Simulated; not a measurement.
Run report: Zn8O7, geometry relaxation (part 2 of 2)

Zn8O7 (defect cell, 15 atoms in the cell); DFT PBE, scalar-relativistic, plane waves, PAW, no spin polarisation; cutoff 420 eV, 3×3×3 k-mesh, Gaussian smearing of 0.01 eV. The structure derives from a Materials Project entry. It belongs to a series of runs on one base structure; here: O vacancy (site b), charge +0, atoms relaxed at the host's cell.

Geometry of the input (Å; fractional positions):
```
0.0000  0.0000  -5.2932
-6.5588  0.0000  0.0000
3.2794  5.6801  0.0000
Zn 0.4994  0.3333  0.1667
Zn 0.4994  0.8333  0.1667
Zn 0.4994  0.3333  0.6667
Zn 0.4994  0.8333  0.6667
Zn 0.9994  0.6667  0.3333
Zn 0.9994  0.1667  0.3333
Zn 0.9994  0.6667  0.8333
Zn 0.9994  0.1667  0.8333
O  0.1203  0.8333  0.1667
O  0.1203  0.3333  0.6667
O  0.1203  0.8333  0.6667
O  0.6203  0.6667  0.3333
O  0.6203  0.1667  0.3333
O  0.6203  0.6667  0.8333
O  0.6203  0.1667  0.8333
```

Output, continued
```
--- Forces (eV/Å), atoms counted from 1 ---
  atom   1  Zn     0.00000000    -0.00000000     0.00768327
  atom   2  Zn    -0.00000000    -0.00001201    -0.00033165
  atom   3  Zn    -0.00001040     0.00000600    -0.00033165
  atom   4  Zn     0.00001040     0.00000600    -0.00033165
  atom   5  Zn    -0.00358582     0.00207028    -0.00221994
  atom   6  Zn     0.00358582     0.00207028    -0.00221994
  atom   7  Zn    -0.00000000     0.00000000     0.00833269
  atom   8  Zn    -0.00000000    -0.00414055    -0.00221994
  atom   9  O     -0.00000000    -0.00398758     0.00164257
  atom  10  O     -0.00345334     0.00199379     0.00164257
  atom  11  O      0.00345334     0.00199379     0.00164257
  atom  12  O     -0.00111682     0.00064480    -0.00482342
  atom  13  O      0.00111682     0.00064480    -0.00482342
  atom  14  O     -0.00000000     0.00000000     0.00116921
  atom  15  O     -0.00000000    -0.00128959    -0.00482342
  max |Σ_I F_I| component: 1.22e-5 eV/Å
--- Band table (eV; the first three rows and the last of 7) ---
  k-point 0: bands = ["-11.2200", "-10.6594", "-10.6594", "-10.6428", "-10.5635", "-10.4587", "-10.4587", "0.6132", "0.6132", "0.6213", "0.7438", "0.7438", "0.7540", "0.8615", "0.8615", "0.8616", "0.8763", "0.8948", "0.8948", "0.9882", "1.0368", "1.0368", "1.2140", "1.2140", "1.2597", "1.3383", "1.3817", "1.3817", "1.4839", "1.4839", "1.4987", "1.6517", "1.6517", "1.6886", "1.7328", "1.7328", "1.7394", "1.7923", "1.7923", "1.8306", "1.9008", "1.9008", "2.0497", "2.0497", "2.0788", "2.0803", "2.0803", "2.1133", "2.4197", "2.5545", "2.5545", "2.9421", "3.1989", "3.1989", "3.6348", "3.6348", "4.2166", "4.2688", "4.6851", "4.7292", "4.7292", "5.0399", "5.0399", "5.5016", "5.5716", "5.5716", "5.9014", "6.1282", "6.1282", "9.0454", "10.6785", "10.6785", "11.0396", "11.8364", "12.3507", "12.3507", "13.0698", "13.6536", "13.6536", "13.9099", "13.9099", "14.2640", "14.7728", "15.7477"]
  k-point 1: bands = ["-11.1015", "-10.8166", "-10.6670", "-10.6297", "-10.5415", "-10.4675", "-10.4546", "0.5005", "0.6619", "0.6701", "0.7083", "0.7827", "0.8150", "0.8544", "0.8709", "0.8861", "0.9153", "0.9602", "1.0027", "1.0139", "1.0835", "1.1072", "1.2074", "1.2219", "1.2678", "1.2716", "1.3264", "1.3507", "1.4113", "1.4670", "1.4706", "1.5486", "1.5699", "1.5835", "1.6205", "1.6879", "1.7046", "1.7583", "1.8349", "1.8381", "1.8813", "1.9420", "2.0227", "2.0634", "2.1021", "2.1466", "2.1778", "2.2883", "2.5212", "2.6692", "2.6949", "2.8778", "3.3170", "3.3564", "3.6237", "3.7872", "4.0108", "4.0257", "4.3451", "4.7726", "4.8584", "5.0597", "5.0818", "5.2266", "5.3542", "5.5126", "5.8453", "6.0016", "6.3022", "8.7226", "10.2638", "10.5256", "11.1002", "11.8508", "13.0281", "13.2604", "13.6590", "13.8633", "13.9312", "14.3353", "14.3634", "14.5536", "14.9752", "15.7640"]
  k-point 2: bands = ["-10.9422", "-10.9251", "-10.8033", "-10.5233", "-10.5032", "-10.4999", "-10.4893", "0.4910", "0.6382", "0.6599", "0.7356", "0.7845", "0.7978", "0.8120", "0.8688", "0.9357", "0.9420", "0.9967", "1.0624", "1.0680", "1.1099", "1.1346", "1.1824", "1.1960", "1.2293", "1.2702", "1.3316", "1.3462", "1.4093", "1.4561", "1.4698", "1.5308", "1.5575", "1.5797", "1.6535", "1.7168", "1.7269", "1.7474", "1.7942", "1.8236", "1.8674", "1.9800", "1.9855", "2.0450", "2.0657", "2.1140", "2.2482", "2.4388", "2.4560", "2.4885", "2.8995", "2.9701", "3.0740", "3.2654", "3.9491", "4.0079", "4.0302", "4.2503", "4.3046", "4.4834", "4.6791", "4.7235", "4.9913", "5.0838", "5.4798", "5.6468", "5.7108", "5.7604", "6.7981", "8.7830", "9.0331", "11.1231", "11.7129", "12.0196", "12.4505", "13.4696", "13.8353", "14.2013", "14.3324", "14.3674", "14.5671", "15.1982", "15.5272", "15.7155"]
  k-point 6: bands = ["-10.8320", "-10.8151", "-10.7589", "-10.6094", "-10.5968", "-10.5346", "-10.5145", "0.3826", "0.5651", "0.5918", "0.6452", "0.6514", "0.7304", "0.7497", "0.7686", "0.7923", "0.8766", "0.8974", "0.9112", "1.0216", "1.0245", "1.0728", "1.0988", "1.1427", "1.1428", "1.1846", "1.2456", "1.2467", "1.3730", "1.3813", "1.4443", "1.4816", "1.5522", "1.5761", "1.5963", "1.6418", "1.6472", "1.6962", "1.8204", "1.8525", "1.8612", "1.9609", "2.0059", "2.0099", "2.0281", "2.0581", "2.1851", "2.4599", "2.8497", "2.9309", "3.2431", "3.3318", "3.4430", "3.8044", "3.9184", "3.9633", "4.2900", "4.5377", "4.5938", "4.7152", "4.9084", "4.9558", "5.1474", "5.1810", "5.2633", "5.4455", "5.4739", "5.5849", "6.8322", "9.4541", "9.5497", "9.8765", "11.6100", "11.6199", "12.9616", "13.0908", "13.2720", "14.1295", "14.6669", "14.6762", "14.6935", "14.9327", "15.2415", "15.5642"]
--- Relaxed structure (5 steps of the walk, 5 accepted, 0 SCFs on fresh bases) ---
  F+E_penalty+E_count = -30526.02746835 eV   max|allowed force component| = 8.333e-3 eV/Å
  atoms:
    - { symbol: Zn, position: [0.45496938994653113, 0.3333333333333334, 0.16666666666666669] }
    - { symbol: Zn, position: [0.5037412962031895, 0.8340595689355604, 0.1681191378711204] }
    - { symbol: Zn, position: [0.5037412962031895, 0.33188086212887963, 0.6659404310644399] }
    - { symbol: Zn, position: [0.5037412962031895, 0.8340595689355603, 0.6659404310644399] }
    - { symbol: Zn, position: [1.0062660009376674, 0.6445974614494272, 0.3222987307247136] }
    - { symbol: Zn, position: [1.0062660009376674, 0.17770126927528643, 0.3222987307247136] }
    - { symbol: Zn, position: [1.0030561007172032, 0.6666666666666667, 0.8333333333333335] }
    - { symbol: Zn, position: [1.0062660009376674, 0.17770126927528646, 0.8554025385505729] }
    - { symbol: O, position: [0.12003323560841395, 0.8352911499296574, 0.17058229985931442] }
    - { symbol: O, position: [0.12003323560841397, 0.32941770014068555, 0.6647088500703427] }
    - { symbol: O, position: [0.12003323560841397, 0.8352911499296574, 0.6647088500703429] }
    - { symbol: O, position: [0.6223500875556908, 0.6578162832645327, 0.3289081416322663] }
    - { symbol: O, position: [0.6223500875556908, 0.17109185836773377, 0.3289081416322663] }
    - { symbol: O, position: [0.6220282381213825, 0.6666666666666667, 0.8333333333333335] }
    - { symbol: O, position: [0.6223500875556908, 0.17109185836773366, 0.8421837167354674] }
```

Trajectory as extended XYZ (Å, eV, eV/Å), 5 frames, from step=1 to step=5
```
15
Lattice="0.0000 0.0000 -5.2932 -6.5588 0.0000 0.0000 3.2794 5.6801 0.0000" Properties=species:S:1:pos:R:3:forces:R:3 step=1 energy=-30525.79362
Zn   -1.6397    0.9467   -2.6434    0.0000   0.0000   0.5772
Zn   -4.9191    0.9467   -2.6434    0.0000  -0.0853   0.0214
Zn    0.0000    3.7867   -2.6434   -0.0738   0.0426   0.0214
Zn   -3.2794    3.7867   -2.6434    0.0738   0.0426   0.0214
Zn   -3.2794    1.8934   -5.2900    0.5984  -0.3455  -0.2186
Zn    0.0000    1.8934   -5.2900   -0.5984  -0.3455  -0.2186
Zn   -1.6397    4.7334   -5.2900    0.0000   0.0000   0.0570
Zn    1.6397    4.7334   -5.2900    0.0000   0.6910  -0.2186
O    -4.9191    0.9467   -0.6367    0.0000   0.1031   0.0458
O     0.0000    3.7867   -0.6367    0.0893  -0.0516   0.0458
O    -3.2794    3.7867   -0.6367   -0.0893  -0.0516   0.0458
O    -3.2794    1.8934   -3.2834   -0.0135   0.0078  -0.0684
O     0.0000    1.8934   -3.2834    0.0135   0.0078  -0.0684
O    -1.6397    4.7334   -3.2834    0.0000   0.0000   0.0258
O     1.6397    4.7334   -3.2834    0.0000  -0.0156  -0.0684
15
Lattice="0.0000 0.0000 -5.2932 -6.5588 0.0000 0.0000 3.2794 5.6801 0.0000" Properties=species:S:1:pos:R:3:forces:R:3 step=2 energy=-30525.95462
Zn   -1.6397    0.9467   -2.5735    0.0000   0.0000   0.4201
Zn   -4.9191    0.9501   -2.6428    0.0000  -0.0341  -0.0320
Zn    0.0029    3.7850   -2.6428   -0.0295   0.0171  -0.0320
Zn   -3.2823    3.7850   -2.6428    0.0295   0.0171  -0.0320
Zn   -3.2187    1.8583   -5.3139    0.3056  -0.1764  -0.0990
Zn   -0.0607    1.8583   -5.3139   -0.3056  -0.1764  -0.0990
Zn   -1.6397    4.7334   -5.2910    0.0000   0.0000   0.0246
Zn    1.6397    4.8035   -5.3139    0.0000   0.3528  -0.0990
O    -4.9191    0.9601   -0.6278    0.0000   0.0124  -0.0079
O     0.0116    3.7800   -0.6278    0.0107  -0.0062  -0.0079
O    -3.2910    3.7800   -0.6278   -0.0107  -0.0062  -0.0079
O    -3.2655    1.8853   -3.2931    0.0091  -0.0052  -0.0172
O    -0.0139    1.8853   -3.2931   -0.0091  -0.0052  -0.0172
O    -1.6397    4.7334   -3.2805    0.0000   0.0000   0.0233
O     1.6397    4.7494   -3.2931    0.0000   0.0105  -0.0172
15
Lattice="0.0000 0.0000 -5.2932 -6.5588 0.0000 0.0000 3.2794 5.6801 0.0000" Properties=species:S:1:pos:R:3:forces:R:3 step=3 energy=-30526.02143
Zn   -1.6397    0.9467   -2.4108    0.0000   0.0000  -0.0325
Zn   -4.9191    0.9549   -2.6610    0.0000   0.0081  -0.0510
Zn    0.0071    3.7826   -2.6610    0.0070  -0.0040  -0.0510
Zn   -3.2865    3.7826   -2.6610   -0.0070  -0.0040  -0.0510
Zn   -3.1513    1.8194   -5.3356   -0.1116   0.0644   0.0710
Zn   -0.1280    1.8194   -5.3356    0.1116   0.0644   0.0710
Zn   -1.6397    4.7334   -5.3067    0.0000   0.0000   0.0034
Zn    1.6397    4.8812   -5.3356    0.0000  -0.1288   0.0710
O    -4.9191    0.9704   -0.6347    0.0000  -0.0065   0.0325
O     0.0206    3.7748   -0.6347   -0.0056   0.0032   0.0325
O    -3.2999    3.7748   -0.6347    0.0056   0.0032   0.0325
O    -3.2329    1.8665   -3.2915   -0.0101   0.0058  -0.0452
O    -0.0465    1.8665   -3.2915    0.0101   0.0058  -0.0452
O    -1.6397    4.7334   -3.2916    0.0000   0.0000   0.0072
O     1.6397    4.7871   -3.2915    0.0000  -0.0116  -0.0452
15
Lattice="0.0000 0.0000 -5.2932 -6.5588 0.0000 0.0000 3.2794 5.6801 0.0000" Properties=species:S:1:pos:R:3:forces:R:3 step=4 energy=-30526.02674
Zn   -1.6397    0.9467   -2.4244    0.0000   0.0000   0.0514
Zn   -4.9191    0.9544   -2.6633    0.0000   0.0032  -0.0083
Zn    0.0067    3.7828   -2.6633    0.0028  -0.0016  -0.0083
Zn   -3.2861    3.7828   -2.6633   -0.0028  -0.0016  -0.0083
Zn   -3.1669    1.8284   -5.3284   -0.0197   0.0114   0.0055
Zn   -0.1125    1.8284   -5.3284    0.0197   0.0114   0.0055
Zn   -1.6397    4.7334   -5.3043    0.0000   0.0000  -0.0156
Zn    1.6397    4.8633   -5.3284    0.0000  -0.0228   0.0055
O    -4.9191    0.9682   -0.6343    0.0000   0.0022   0.0098
O     0.0187    3.7759   -0.6343    0.0019  -0.0011   0.0098
O    -3.2981    3.7759   -0.6343   -0.0019  -0.0011   0.0098
O    -3.2368    1.8688   -3.2932   -0.0103   0.0059  -0.0230
O    -0.0426    1.8688   -3.2932    0.0103   0.0059  -0.0230
O    -1.6397    4.7334   -3.2910    0.0000   0.0000   0.0125
O     1.6397    4.7826   -3.2932    0.0000  -0.0119  -0.0230
15
Lattice="0.0000 0.0000 -5.2932 -6.5588 0.0000 0.0000 3.2794 5.6801 0.0000" Properties=species:S:1:pos:R:3:forces:R:3 step=5 energy=-30526.02747
Zn   -1.6397    0.9467   -2.4083    0.0000   0.0000   0.0077
Zn   -4.9191    0.9549   -2.6664    0.0000   0.0000  -0.0003
Zn    0.0071    3.7826   -2.6664    0.0000   0.0000  -0.0003
Zn   -3.2865    3.7826   -2.6664    0.0000   0.0000  -0.0003
Zn   -3.1708    1.8307   -5.3264   -0.0036   0.0021  -0.0022
Zn   -0.1086    1.8307   -5.3264    0.0036   0.0021  -0.0022
Zn   -1.6397    4.7334   -5.3094    0.0000   0.0000   0.0083
Zn    1.6397    4.8587   -5.3264    0.0000  -0.0041  -0.0022
O    -4.9191    0.9689   -0.6354    0.0000  -0.0040   0.0016
O     0.0193    3.7756   -0.6354   -0.0035   0.0020   0.0016
O    -3.2987    3.7756   -0.6354    0.0035   0.0020   0.0016
O    -3.2359    1.8682   -3.2942   -0.0011   0.0006  -0.0048
O    -0.0435    1.8682   -3.2942    0.0011   0.0006  -0.0048
O    -1.6397    4.7334   -3.2925    0.0000   0.0000   0.0012
O     1.6397    4.7837   -3.2942    0.0000  -0.0013  -0.0048
```

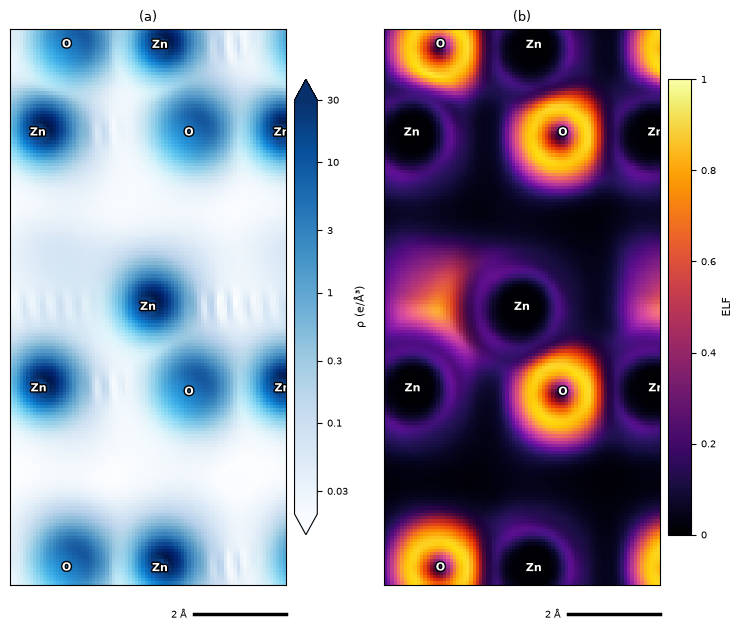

*(a) valence electron density; (b) ELF on the (011) plane of the calculation cell.*

Atoms in the plane: Zn and O. Zn–O (2.00 Å): the density is about 0.56 e/Å³ at the midpoint; the ELF is about 0.25 at the midpoint. Zn–O (2.04 Å): ρ at the midpoint is about 0.51 e/Å³; the ELF is about 0.25 at the midpoint. Away from the nuclei the density in this plane falls to 0.02 e/Å³ at its lowest. In a PAW calculation such maps are meaningful between the atoms, not at the nuclei.

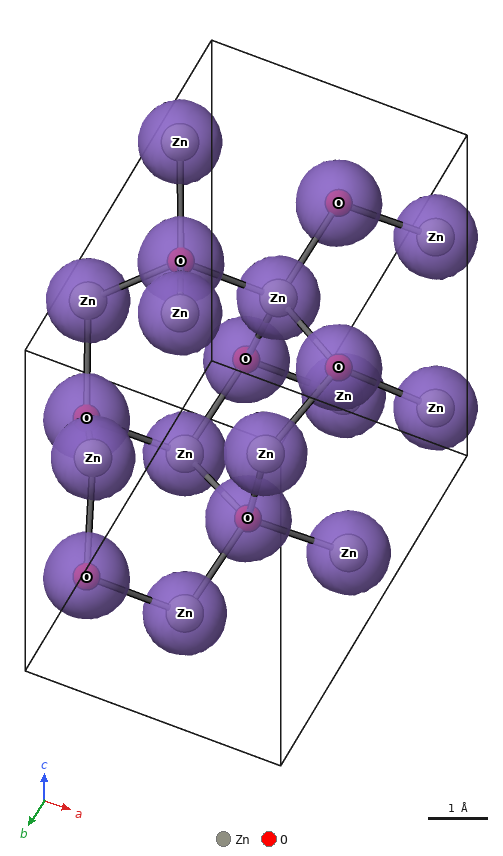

*Isosurface of the valence pseudo-density at 1 e/Å³ (purple), seen at an oblique angle. Sticks mark near contacts. The outline is the calculation cell.*

At this value the density breaks into separate islands; it holds about 70 % of the electrons treated as valence. It is pinched off along the Zn–O (2.00 Å) and Zn–O (2.04 Å) contacts. On the grid the lowest density along these lines, outside the cores, is 0.56 e/Å³ (Zn–O, 2.00 Å) and 0.51 e/Å³ (Zn–O, 2.04 Å).

Key numbers

```tsv
quantity	value
outcome	converged
electrons treated	138
free energy	−30526.0275 eV
Fermi energy	7.777 eV
gap on the k-point mesh	1.89 eV
final volume	197.20 Å³
largest force (length of the vector) at the end	0.008 eV/Å
wall time	19 s (CPU time 74 s)
peak memory	0.65 GiB
```

Hardware: 4 threads of Arm Neoverse V2. The machine was shared with other jobs. The program was a development build.
